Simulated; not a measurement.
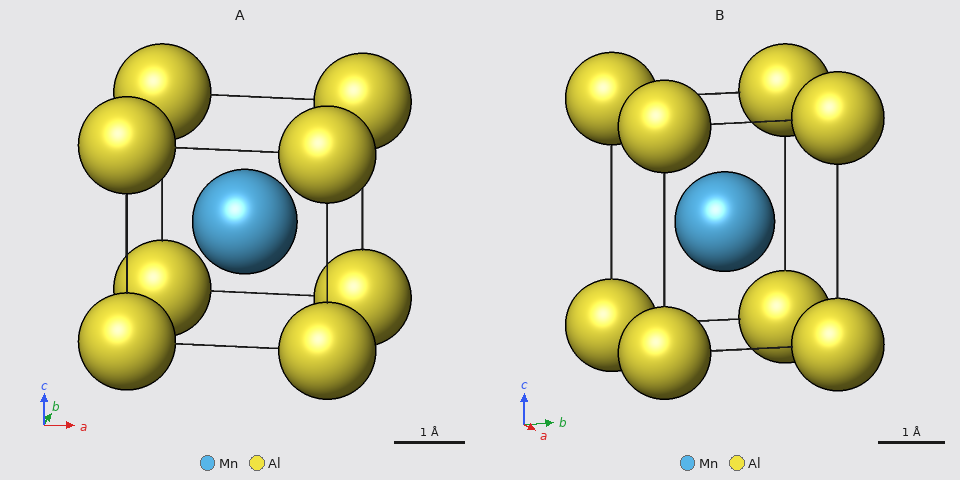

Two structures of MnAl, each relaxed to rest (conventional cells in solid outline, small ones repeated, each panel with its own scale). Method: DFT PBE, scalar-relativistic, plane waves, PAW, with collinear spins.

Question: Give the type and space group of each panel.

Answer: A: caesium chloride (CsCl, B2) type, Pm-3m; B: CuAu (L1₀) type, P4/mmm.

Question: Which of these is lowest in energy, and how far above it do the others lie?

Answer: B, then A (+43 meV/atom), energies at zero smearing.

Question: Collect the results in a table.

Answer:
| panel | structure | E − E(lowest) (meV/atom) | volume (Å³/atom) | gap (eV) |
| --- | --- | --- | --- | --- |
| B | P4/mmm | 0 | 13.2 | metal |
| A | Pm-3m | 43 | 12.8 | metal |

Question: The same structures were relaxed again with PBEsol. Does the order change?

Answer: No, every level gives the same order.

| panel | PBE (meV/atom) | PBEsol (meV/atom) |
| --- | --- | --- |
| B | 0 | 0 |
| A | 43 | 27 |

Some of these may be structure types tried for this composition rather than known phases, and the most stable form need not be among them. Gaps are taken on the k-mesh, the band path or extra points of each run.

Wall-clock times with 2 atoms in the input: PBEsol cell relaxation (2 runs), 23 to 76 s each; PBE cell relaxation (2 runs), 31 to 80 s each. They ran on one thread of Intel Xeon Platinum 8259CL (Skylake/Cascade Lake), where recorded. This isn't a like-for-like benchmark. Some hosts were shared with other jobs. The program was a development build.
